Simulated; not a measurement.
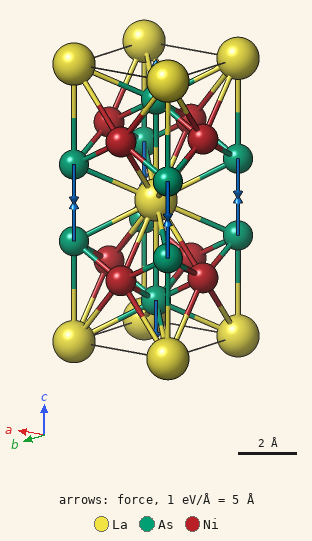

Starting geometry of solid LaNi$_{2}$As$_{2}$ (set up in I4/mmm) with the computed forces as blue arrows. The picture is a ball-and-stick view of the conventional cell (2 times the calculation's cell), seen from a free direction. Lengths and directions refer to the drawn axes.

The run lets cell and atoms move.

Theory: Kohn-Sham DFT of a periodic cell, PBEsol, built-in PAW.

The input:
```yaml
crystal:
  lattice:
    - [-2.0553376152, 2.0553376152, 5.0182108307]
    - [2.0553376152, -2.0553376152, 5.0182108307]
    - [2.0553376152, 2.0553376152, -5.0182108307]
  atoms:
    - { symbol: La, position: [0.0, 0.0, 0.0] }
    - { symbol: As, position: [0.36183914, 0.36183914, 0.0] }
    - { symbol: As, position: [0.63816086, 0.63816086, 0.0] }
    - { symbol: Ni, position: [0.75, 0.25, 0.5], spin: 1.0 }
    - { symbol: Ni, position: [0.25, 0.75, 0.5], spin: 1.0 }
hamiltonian:
  xc: pbesol
  pseudopotentials: { kind: paw }
magnetization:
  spin_polarized: true
kpoints:
  mp_grid: { grid: [7, 7, 7] }
scf:
  occupations: { method: fermi_dirac, width: 0.05 }
output:
  forces: true
  stress: true
  eigenvalues: true
relax:
  f_tol: 0.01
  max_steps: 40
  cell: { stress_tol: 0.05, p_target: 30.0 }
```

Command:
```bash
dft run input.yaml --threads 2 --pin off --max-ram 5632MiB --backend cpu --events-out ev --progress --plain --runs-dir out
```

Is this structure relaxed? If not, where do the atoms go?

Answer. It isn't relaxed: the largest force vector, on As atoms, is 0.30 eV/Å. The atoms end up moving mostly along the starting forces (cosine between the two patterns 1.00). The largest moves relative to the cell, 0.084 Å, are those of As atoms. La and Ni stay in place. Cell: a = b 4.111 → 3.889 Å (−5.4 %), c 10.036 → 9.360 Å (−6.7 %). Volume −16.5 %. Some distances before and after: As–As 2.773 → 2.419 Å, As–La 3.220 → 3.004 Å, La–Ni 3.243 → 3.042 Å, As–La 3.632 → 3.470 Å. The space group stays I4/mmm (No. 139). After 5 accepted moves (6 points after the start) the energy has risen by 200 meV per atom. With the target pressure of 30 GPa, the enthalpy E + pV changes by −325 meV per atom. The largest force component goes from 0.3 to 0.00032 eV/Å. The pressure goes from −0.93 to 30.01 GPa. At 1 point the geometry stayed and the basis and grid were re-selected for the new cell (energy shift of 0.7 meV per atom at most each time). The program noted that the starting moments weren't kept. The run took 81 s on 2 threads of Arm Neoverse V2, on a shared host, peak memory 0.61 GiB.
